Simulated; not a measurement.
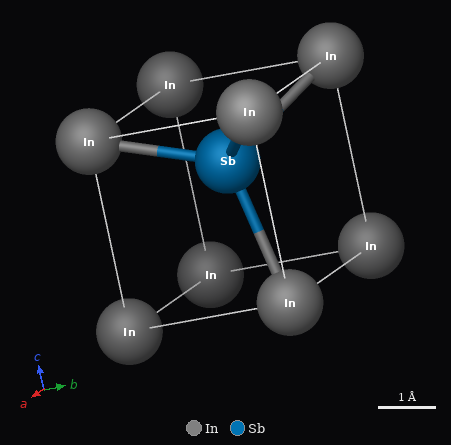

Ball-and-stick drawing of the structure, looking slightly off an axis. The wireframe shows the unit cell.

The composition is InSb.

Question: Describe the environment of the Sb atoms.

Answer: Four In in a distorted tetrahedral arrangement at about 2.6 to 3.1 Å.

Question: Describe the bonded network.

Answer: The bonds build a three-dimensional framework.

The initial geometry was a structure as deposited in the Crystallography Open Database. The cell was then strained or its atoms displaced on purpose. The program was used for an electronic-structure calculation on it.

At this level of theory the run's own cell isn't at rest (force components up to 2.0 eV/Å), so its distances can differ from those at equilibrium, the more so the softer the solid.

Timing: the PBEsol single point behind this (2 atoms in its input) took 2.2 min (wall time) on one thread of Arm Neoverse V2, with a peak memory of 1.2 GiB. The host was shared with other jobs. The program was a development build.
